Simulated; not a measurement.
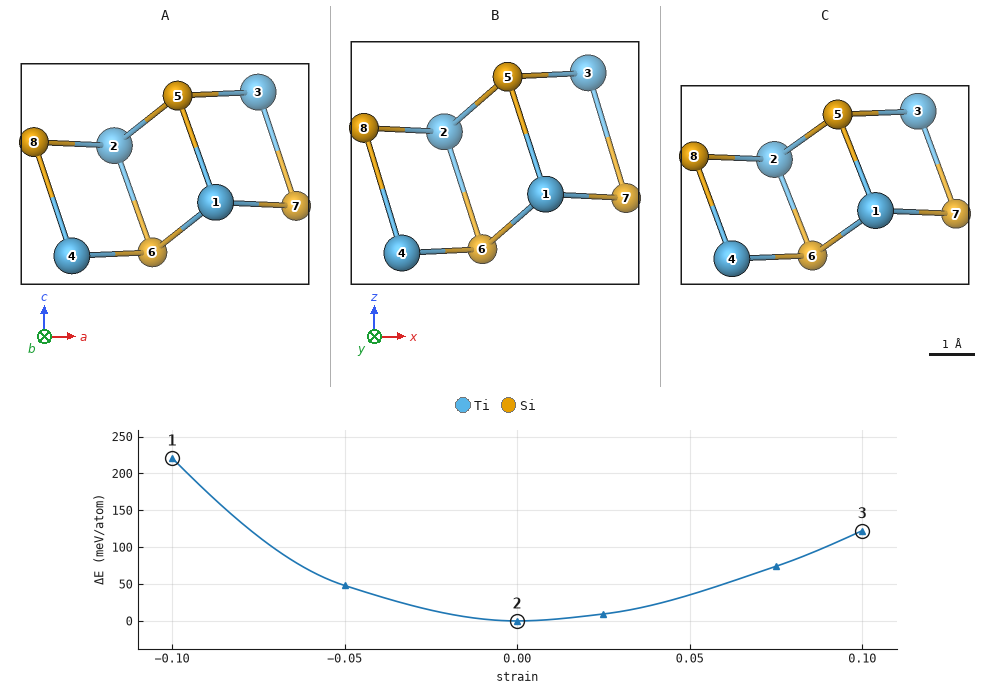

Energy scan for a crystal of TiSi (Pnma), in which the cell is strained along z alone, with the atoms kept at their fractional coordinates. x, y and z are the Cartesian axes of the input. The frames are shuffled; the numbered points of the plot belong to them. The picture is a ball-and-stick view of the cell of the calculation, seen along the b axis.

These are results of an electronic-structure code, DFT r2SCAN, scalar-relativistic, plane waves, PAW, not measurements. Set-up: plane-wave cutoff 500 eV; k-point mesh 6 × 12 × 8; occupations gaussian; smearing width 0.15 eV; no spin polarisation. Energies (free energies at the smearing named) are counted from the relaxed crystal.

Question: Match the frames to the points.

Answer: Point 1 is frame C (the strain −0.10, 221.0 meV/atom); 2 is frame A (the strain 0.00, 0.0 meV/atom); 3 is frame B (the strain 0.10, 122.4 meV/atom). The lowest computed point lies at the strain 0.00 (0.0 meV/atom). The end points stand at 221.0 meV/atom (−0.10) and 122.4 meV/atom (0.10). The distortion keeps the space group Pnma. At the strain −0.10 the cell of the drawing goes c 4.988 → 4.489 Å.

Cost: 6 of the runs behind this (r2SCAN single point; inputs of 8 atoms) took 43 to 65 s of wall time each (median 47 s), on 2 threads of Arm Neoverse V1 or Intel Xeon Platinum 8488C (Sapphire Rapids). The hosts were shared with other jobs. The program was a development build.
